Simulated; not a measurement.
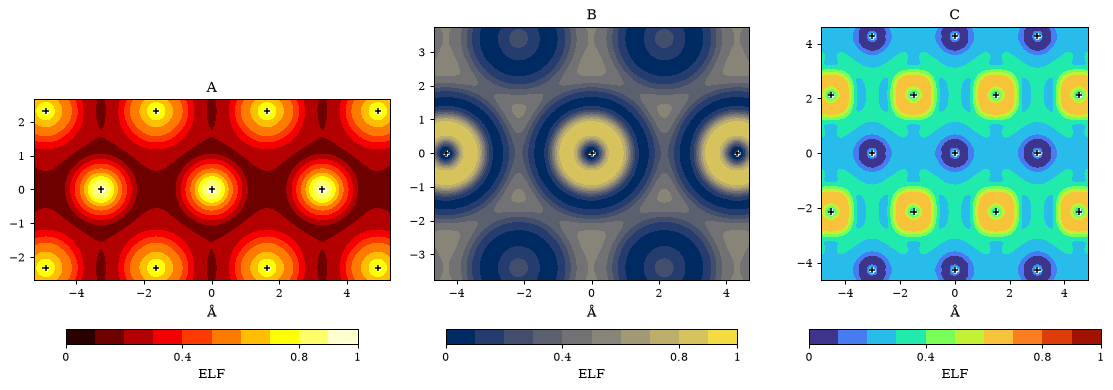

The electron localisation function of 3 systems, each on a plane through atoms (crosses mark nuclei in the plane).

Computed with DFT PBEsol, scalar-relativistic, plane waves, PAW.

System 1: GaIr, the (101̄) plane of the conventional cell. Space group Pm-3m; computed without spin polarisation.

```yaml
crystal:
  lattice:
    - [3.01951, 0.00000, 0.00000]
    - [0.00000, 3.01951, 0.00000]
    - [0.00000, 0.00000, 3.01951]
  atoms:
    - { symbol: Ga, position: [0.00000, 0.00000, 0.00000] }
    - { symbol: Ir, position: [0.50000, 0.50000, 0.50000] }
```

System 2: CdAu, the (011) plane of the conventional cell. Space group Pm-3m; computed pressure about 5 GPa in this cell; computed without spin polarisation.

System 3: Sr, the (100) plane of the conventional cell. Space group P6₃/mmc; changed on purpose from its base cell (biaxial strain in the a-b plane, c and atoms relaxed: +3.0 %).

```cif
data_structure
_symmetry_space_group_name_H-M 'P 1'
_symmetry_Int_Tables_number 1
_cell_length_a 4.3204
_cell_length_b 4.3204
_cell_length_c 6.7983
_cell_angle_alpha 90.000
_cell_angle_beta 90.000
_cell_angle_gamma 120.000
_cell_volume 109.89
loop_
_atom_site_label
_atom_site_type_symbol
_atom_site_fract_x
_atom_site_fract_y
_atom_site_fract_z
_atom_site_occupancy
Sr1 Sr 0.33333 0.66667 0.25000 1
Sr2 Sr 0.66667 0.33333 0.75000 1
```

Which map belongs to which system?

Answer. Panel A is system 2, CdAu: the plane holds Cd and Au. Cd–Au (2.84 Å): the ELF is about 0.20 at the midpoint (no localised pair shows between them). Panel B is system 3, Sr: the plane holds Sr. Sr–Sr (4.32 Å): the ELF is about 0.30 at the midpoint (no shared electron pair shows on this line). Panel C is system 1, GaIr: the plane holds Ga and Ir. Ga–Ir (2.61 Å): the ELF is about 0.35 at the midpoint.

Run times: 3 timed runs behind this (inputs of 2 atoms) took 15 to 36 s of wall time each, on one thread of Arm Neoverse V1. Launch command: `dft run input.yaml --threads 1 --pin off --max-ram 2560MiB --backend cpu --events-out ev --progress --plain --runs-dir out`. The hosts were shared, so the times are rough. The program was a development build.
